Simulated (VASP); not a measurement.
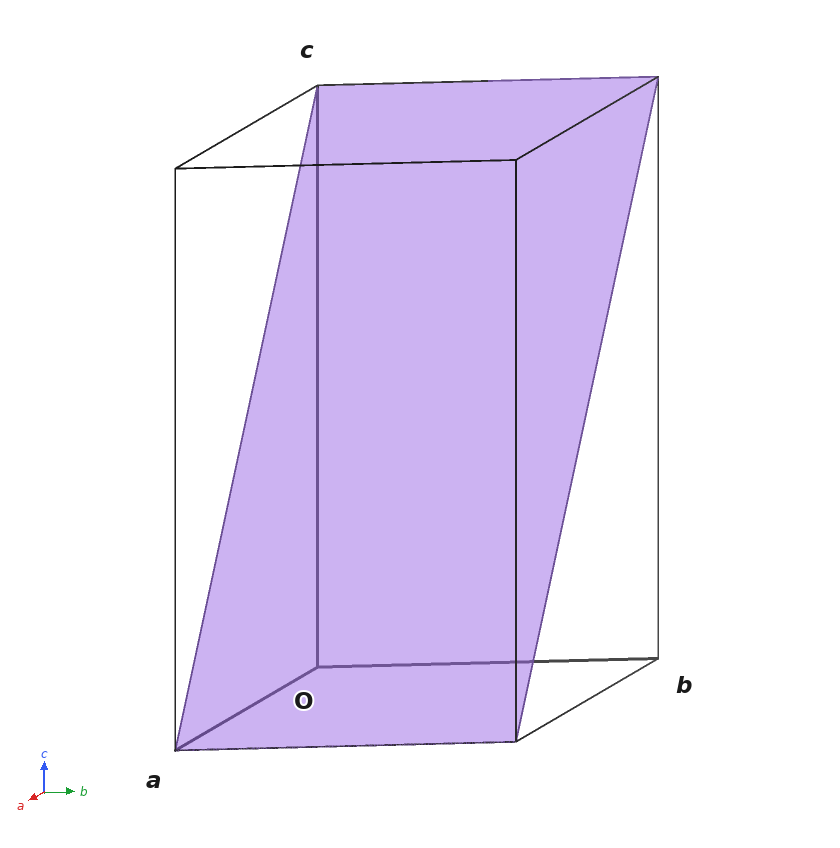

Crystal: FeI2, the geometry relaxed with VASP Kohn-Sham DFT of a periodic cell, BEEF-vdW, VASP PAW PBE potentials, recommended in VASP. Every member of one family of equally spaced planes, hx + ky + lz = a whole number, that cuts the unit cell is shaded (one member passes through the origin O, touching the cell only at an edge or corner). The drawing is computed from the coordinates (standard cell, symmetry found to 0.002 Å).

a = 4.081 Å, b = 4.081 Å, c = 7.202 Å, α = 90.00°, β = 90.00°, γ = 120.00°.

Q: What are the Miller indices?

A: (1 0 1), in four indices (1 0 −1 1); the opposite sign names the same planes. The member next to the origin meets the axes a at 1, b never, c at 1.

Q: What is the spacing?

A: d = 3.173 Å.

Q: The space group is P-3m1 (No. 164). How many reflections hkl are equivalent to this one (itself included), and does it occur?

A: 6 reflections are equivalent in the Laue class -3m. The space group allows the reflection.

Time and hardware: the BEEF-vdW cell relaxation behind this (3 atoms in its input) took 23 min on one MPI rank of Intel Xeon 6975P-C (Granite Rapids). Command: `mpirun -np 1 vasp_std > vasp.out`. The host was shared, so the time is rough.
